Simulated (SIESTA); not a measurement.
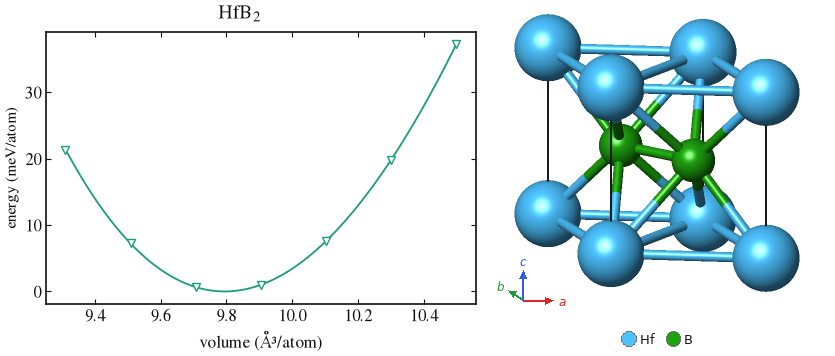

Plotted: energy against volume for HfB₂, space group P6/mmm (No. 191). The conventional cell is drawn beside the plot.

Starting cell:
```xyz
3
Lattice="3.1400 0.0000 0.0000 -1.5700 2.7193 0.0000 0.0000 0.0000 3.4800" Properties=species:S:1:pos:R:3 pbc="T T T"
Hf    0.0000    0.0000    0.0000
B     1.5700    0.9064    1.7400
B     0.0000    1.8129    1.7400
```

How it was computed, with SIESTA 5.4.2: DFT in numerical atomic orbitals with pseudopotentials, no spin polarisation; energies at scaled volumes of the given cell, shape and fractions fixed, counted from the fit's minimum, third-order Birch-Murnaghan fit. Level: PBEsol.

k mesh 10×10×8; occupations Fermi–Dirac; smearing width 0.05 eV; potentials PseudoDojo 0.4 standard, converted to PSML, two zetas on semicore shells; program settings basis DZP, mesh cutoff 800 Ry.

This calculation gives: equilibrium volume 9.79 Å³/atom and bulk modulus 264 GPa.

Now Hf is replaced by Zr on all its sites, which gives ZrB₂ in the same structure. Predict the effect.

The equilibrium volume rises from 9.79 to 10.13 Å³/atom (+3.5 %) and the bulk modulus falls from 264 to 246 GPa (−6.8 %).

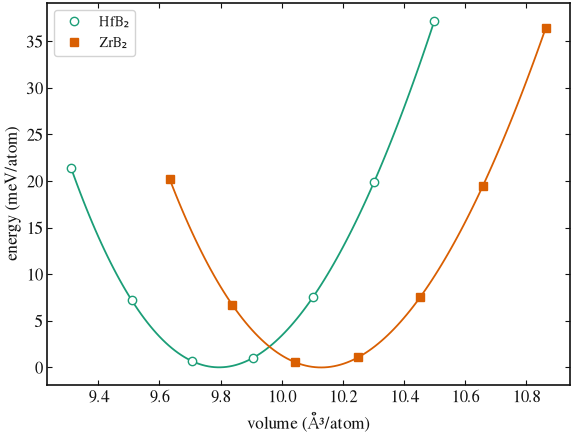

The two results together.

For HfB₂, limits of the calculation: mulliken charges mean little with such far-reaching orbitals; short basis over semicore shells; the atomic fractions, and in a volume scan the shape, are frozen while scaling, which makes layered, chain and framework solids too stiff.

For ZrB₂, limits of the calculation: mulliken charges mean little with such far-reaching orbitals; the atomic fractions, and in a volume scan the shape, are frozen while scaling, which makes layered, chain and framework solids too stiff.

V0 and the bulk modulus come from third-order Birch–Murnaghan fits.

Of two timed runs behind this (PBEsol equation of state; inputs of 3 atoms), the shorter took 17 min of wall time and the longer 35 min, on one thread of AMD EPYC 7R43 (Zen 3) or Arm Neoverse V2. The hosts were shared with other jobs, which can slow a run.
